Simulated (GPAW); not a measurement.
System: Sn, space group Fd-3m (No. 227).

The given structure:
```cif
data_structure
_symmetry_space_group_name_H-M 'P 1'
_symmetry_Int_Tables_number 1
_cell_length_a 4.5726
_cell_length_b 4.5726
_cell_length_c 4.5726
_cell_angle_alpha 60.000
_cell_angle_beta 60.000
_cell_angle_gamma 60.000
_cell_volume 67.61
loop_
_atom_site_label
_atom_site_type_symbol
_atom_site_fract_x
_atom_site_fract_y
_atom_site_fract_z
_atom_site_occupancy
Sn1 Sn 0.25000 0.25000 0.25000 1
Sn2 Sn 0.00000 0.00000 0.00000 1
```

Calculation (GPAW 26.7.0): PAW DFT in plane waves, on a grid or in atomic orbitals, no spin polarisation; energies at scaled volumes of the given cell, shape and fractions fixed, counted from the fit's minimum, third-order Birch-Murnaghan fit. Level: BP86 with D3.

k mesh 6×6×6; occupations Fermi–Dirac; smearing width 0.05 eV; potentials PAW data sets made by gpaw setup for the functional; wave cutoff 600 eV; program settings basis pw.

Predict the energy and pressure against volume. The volume takes the values 31.77, 32.45, 33.13, 33.80, 34.48, 35.16, 35.83 Å³/atom.

A third-order Birch–Murnaghan fit gives V0 = 35.57 Å³/atom, B0 = 42.1 GPa and B′ = 4.6. The energy falls from 65.57 meV/atom at volume 31.77 Å³/atom to 0.25 meV/atom at 35.83 Å³/atom. The pressure falls from 6.13 GPa at volume 31.77 Å³/atom to −0.31 GPa at 35.83 Å³/atom, and changes sign near 35.57 Å³/atom.

```tsv
volume (Å³/atom)	energy (meV/atom)	pressure (GPa)
31.77	65.57	6.13
32.45	42.58	4.75
33.13	25.13	3.51
33.80	12.65	2.39
34.48	4.63	1.39
35.16	0.65	0.49
35.83	0.25	-0.31
```

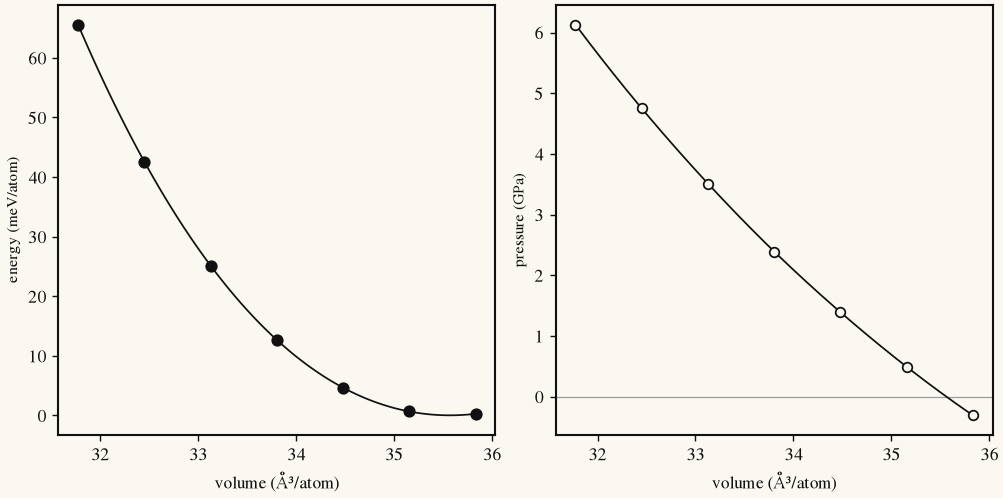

The BP86+D3 equation of state behind this (2 atoms in its input) took 84 s of wall time on one thread of Intel Xeon Platinum 8488C (Sapphire Rapids). The host was shared with other jobs, which can slow a run.
